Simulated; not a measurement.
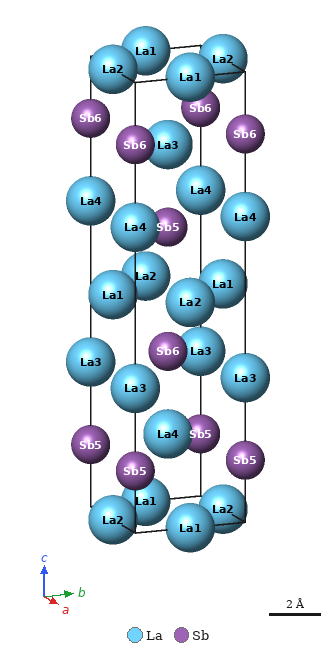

Reference structure: solid La2Sb (built on the La2Sb-type type). The picture is a spheres-only view of the conventional cell (2 times the calculation's cell), seen slightly off an axis. Lengths and directions refer to the drawn axes.

These are results of DFT PBE, scalar-relativistic, plane waves, PAW, not measurements. Settings: plane-wave cutoff 420 eV; k-point mesh 8 × 8 × 8; occupations gaussian; smearing width 0.05 eV; no spin polarisation.

Now this is done to it. The cell is strained by −2.0 % along c and none across it (volume −2.0 %), the atoms keeping their fractional coordinates. No relaxation follows.

What does the calculation give for the changed structure?

The energy rises by 4.6 meV per atom. Pressure: 0.0 GPa before, 1.2 GPa after. The principal stresses (compression positive) are 2.3 GPa along c and 0.6 GPa across it. The largest forces, 0.077 eV/Å, act on La3 and La4; on La3 it points along +c. It is metallic before and after. Near-neighbour distances before and after: La–Sb 3.339 → 3.272 Å, La–Sb 3.427 → 3.391 Å. The space group stays I4/mmm (No. 139).

Drawn alike, the variant:

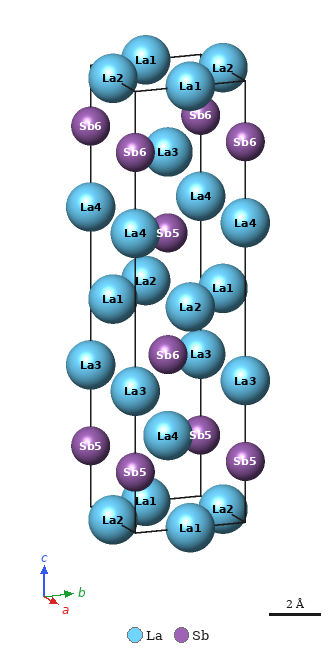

Wall time of the runs with 6 atoms in the input: PBE single point, 27 s; PBE cell relaxation, 1.9 min. They ran on 4 threads of AMD EPYC (Zen 3). Launch command: `dft run input.yaml --threads 4 --pin off --max-ram 8192MiB --backend cpu --events-out ev --progress --plain --runs-dir out`. This isn't a like-for-like benchmark. The hosts were shared with other jobs. The program was a development build.
